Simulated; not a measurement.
System: MnH$_{2}$O$_{2}$.

Space group Cm; the calculation finds a residual pressure of about 6 GPa at this fixed cell; spin-polarised. Net moment 5.0 μB in the 5-atom cell of the calculation; other magnetic orders weren't tried. Effective Hubbard U: 3.9 eV on Mn d. The cell comes from a database of computed structures, not from a measurement.

```
Mn H O
1.0
     2.87056   -1.65859    0.00000
     0.00000    3.31717    0.00000
    -0.00867    0.00000    4.62649
Mn H O
1 2 2
Direct
  0.00000 0.00000 0.00000
  0.33158 0.66579 0.44064
  0.66288 0.33144 0.55888
  0.33272 0.66636 0.23161
  0.66502 0.33251 0.76798
```

Level of theory: DFT PBE+U, scalar-relativistic, plane waves, PAW.

Question: Which states lie at the band edges, or at the Fermi level if it is a metal?

Answer: It is gapped, with a Kohn–Sham gap of 1.6 eV on the k-point mesh. The top of the valence band: O 2p (60 %) and Mn 3d (40 %) by Löwdin projection on a minimal orbital set; in space O about 55 %, Mn about 45 % and H little. The bottom of the conduction band: Mn 4s (40 %), O 2s (30 %) and H 1s (25 %) by Löwdin projection on a minimal orbital set; in space O about 75 %, Mn about 20 % and H about 10 %. The two measures disagree here: the projection uses a minimal set of atomic orbitals, while the spatial cells share out diffuse density by volume.

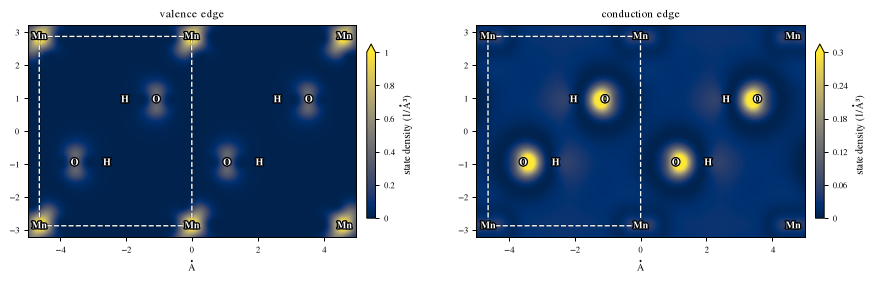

Computed densities of these states (windows −0.6 to 0.0 eV and +1.6 to +2.2 eV about the valence-band maximum) on the (110) plane of the conventional cell.

In a PAW calculation such maps are meaningful between the atoms, not at the nuclei.

Cost of the run: 28 s on 2 threads of Arm Neoverse N1 (shared host), peak memory 0.69 GiB.
